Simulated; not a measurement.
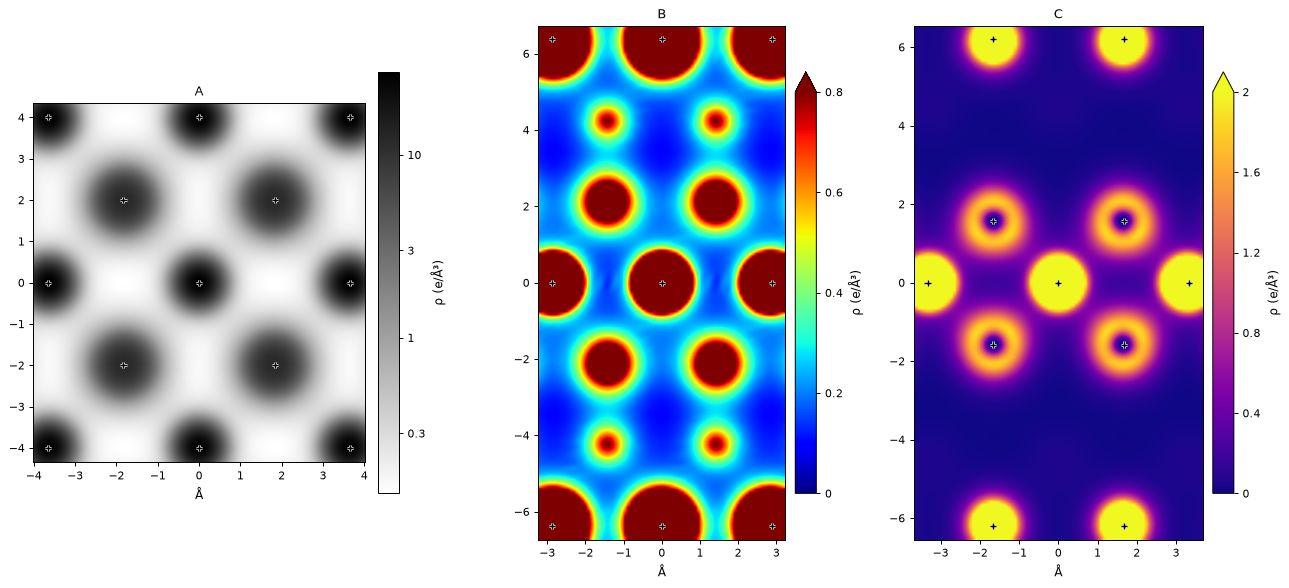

The valence electron density of 3 systems, each on a plane through atoms (crosses mark nuclei in the plane).

These are results of DFT, PBE, PAW with the program's default frozen-core files, scalar-relativistic, not measurements.

System 1: CuAu, the (100) plane of the conventional cell. Space group R-3m; a structure from a database of computed crystals, not necessarily the ambient phase; computed without spin polarisation.

```yaml
crystal:
  lattice:
    - [2.88611, 0.00000, 0.00000]
    - [-1.44306, 2.49945, 0.00000]
    - [0.00000, 0.00000, 12.76851]
  atoms:
    - { symbol: Cu, position: [0.33333, 0.66667, 0.16667] }
    - { symbol: Cu, position: [0.00000, 0.00000, 0.50000] }
    - { symbol: Cu, position: [0.66667, 0.33333, 0.83333] }
    - { symbol: Au, position: [0.00000, 0.00000, 0.00000] }
    - { symbol: Au, position: [0.66667, 0.33333, 0.33333] }
    - { symbol: Au, position: [0.33333, 0.66667, 0.66667] }
```

System 2: MnPt, the (110) plane of the calculation cell. Space group P4/mmm; with non-collinear spins.

```
CELL_PARAMETERS angstrom
2.83000 0.00000 0.00000
0.00000 2.83000 0.00000
0.00000 0.00000 7.32000
ATOMIC_POSITIONS crystal
Mn 0.00000 0.00000 0.00000
Mn 0.00000 0.00000 0.50000
Pt 0.50000 0.50000 0.25000
Pt 0.50000 0.50000 0.75000
```

System 3: VCl₂O, the (010) plane of the conventional cell. Space group Immm; a structure from a database of computed crystals, not necessarily the ambient phase; not relaxed (largest force 1.7 eV/Å); computed pressure about 14 GPa in this cell; computed without spin polarisation.

```xyz
8
Lattice="3.3324 0.0000 0.0000 0.0000 3.4501 0.0000 0.0000 0.0000 12.3989" Properties=species:S:1:pos:R:3 pbc="T T T"
V     0.0000    1.7251    0.0000
V     1.6662    0.0000    6.1994
Cl    1.6662    1.7251    1.5769
Cl    0.0000    0.0000    7.7763
Cl    0.0000    0.0000    4.6226
Cl    1.6662    1.7251   10.8220
O     0.0000    0.0000    0.0000
O     1.6662    1.7251    6.1994
```

Question: Which map belongs to which system?

Answer: Panel A is system 2, MnPt: the plane holds Mn and Pt. Mn–Pt (2.71 Å): ρ at the midpoint is about 0.34 e/Å³. Panel B is system 1, CuAu: the plane holds Cu and Au. Cu–Cu (2.89 Å): the density is about 0.13 e/Å³ at the midpoint. Panel C is system 3, VCl₂O: the plane holds V, Cl and O. V–Cl (2.29 Å): ρ at the midpoint is about 0.55 e/Å³.

Timing: 3 timed runs behind this (inputs of 2 to 4 atoms) took 6.3 to 80 s of wall time each, on 1 to 2 threads of Arm Neoverse V1 or Arm Neoverse V2. Launch command of the longest: `dft run input.yaml --threads 2 --pin off --max-ram 6144MiB --backend cpu --events-out ev --progress --plain --runs-dir out`. The hosts were shared, so the times are rough. The program was a development build.
